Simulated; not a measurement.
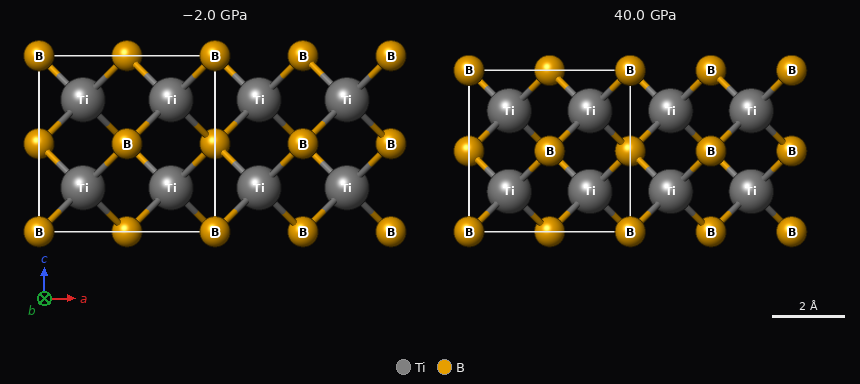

Solid TiB (set up in F-43m), relaxed (cell and atoms) at several target pressures. The picture shows the first and the last member. The picture is a ball-and-stick view of the conventional cell (4 times the calculation's cell), repeated 2 × 1 × 1 with one cell outlined, seen along the b axis. Lengths and directions refer to the drawn axes.

Computed with an electronic-structure code: DFT PBEsol, scalar-relativistic, plane waves, PAW. Set-up: plane-wave cutoff 420 eV; k-point mesh 14 × 14 × 14 at −2.0 to 10.0, 16 × 16 × 16 at 20.0 and 40.0 GPa; occupations gaussian; smearing width 0.1 eV; no spin polarisation; cell and atoms relaxed; force threshold 0.008 eV/Å.

```csv
pressure (GPa),volume (Å³/atom),a (Å)
−2.0,15.056,4.939
0.0,14.766,4.907
2.0,14.501,4.877
5.0,?,?
10.0,13.627,4.777
20.0,12.790,4.677
40.0,11.599,4.527
```

Fill in the missing row.

Murnaghan's form V = V₀(1 + B′P/B₀)^(−1/B′), with V₀ = 14.766 Å³ from the row at zero pressure, fits the other rows with B₀ = 109 GPa and B′ = 3.28 (largest miss 0.008 Å³). At 5.0 GPa it gives 14.766 × (1 + 3.28 × 5.0/109)^(−1/3.28) = 14.148 Å³ per atom. The calculation gives 14.140 Å³/atom (a = 4.836 Å). The estimate is 0.008 Å³/atom too high. From the first member to the last: B–Ti 2.138 → 1.960 Å.

The whole series:

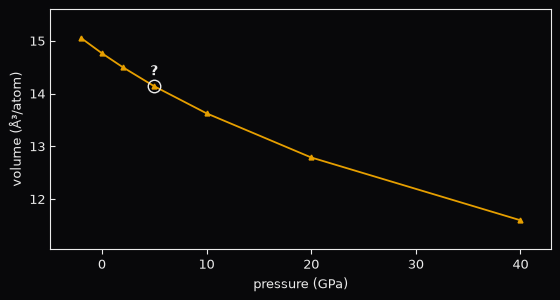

Whether another phase lies lower wasn't checked.

Time and hardware: 7 of the runs behind this (inputs of 2 atoms) took 7.1 to 18 s of wall time each (median 10 s), on one thread of Arm Neoverse V2. For example: PBEsol cell relaxation, 7.1 s. Launch command: `dft run input.yaml --threads 1 --pin off --max-ram 2560MiB --backend cpu --events-out ev --progress --plain --runs-dir out`. The hosts were shared, so the times are rough. The program was a development build.
